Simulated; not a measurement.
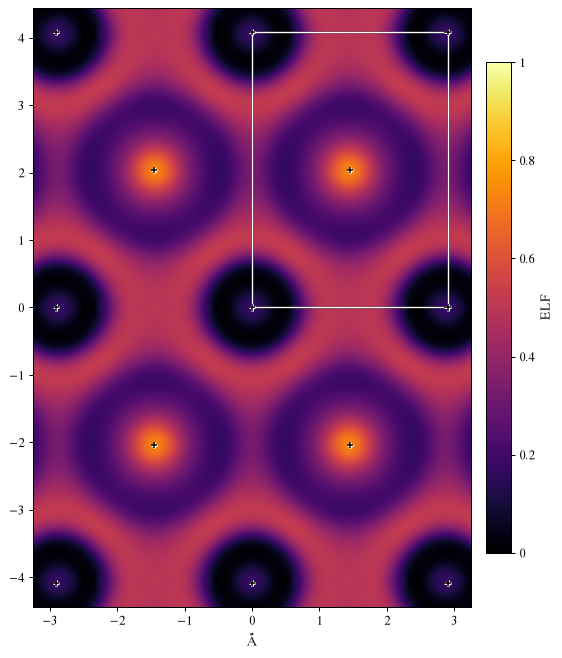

The electron localisation function on a plane through atoms (crosses mark nuclei in the plane).

Method: DFT PBE, scalar-relativistic, plane waves, PAW.

Candidates:
A. Al, a = 4.04 Å, b = 4.04 Å, c = 4.04 Å, α = 90.00°, β = 90.00°, γ = 90.00°. Space group Fm-3m; a cell that goes back to a database of computed crystals (as listed there, or changed since), not necessarily the ambient phase; computed without spin polarisation.
B. Si, a = 5.47 Å, b = 5.47 Å, c = 5.47 Å, α = 90.00°, β = 90.00°, γ = 90.00°. Space group Fd-3m; a cell that goes back to a database of computed crystals (as listed there, or changed since), not necessarily the ambient phase.
C. AlNi, a = 2.89 Å, b = 2.89 Å, c = 2.90 Å, α = 90.00°, β = 90.00°, γ = 90.00°. Space group P4/mmm; a cell that goes back to a database of computed crystals (as listed there, or changed since), not necessarily the ambient phase; computed without spin polarisation.

**Which candidate gave the map?**

Candidate C: AlNi on the (11̄0) plane of the standardised cell, which holds Al and Ni. Al–Ni (2.51 Å): the ELF is about 0.40 at the midpoint.

Timing: 3 timed runs behind this (PBE cell relaxation) took 1.4 to 80 s of wall time each, on 1 to 4 threads of Arm Neoverse N1 or Arm Neoverse V2. Launch command of the longest: `dft run input.yaml --threads 1 --pin off --max-ram 2560MiB --backend cpu --events-out ev --progress --plain --runs-dir out`. The hosts were shared, and the program was a development build.
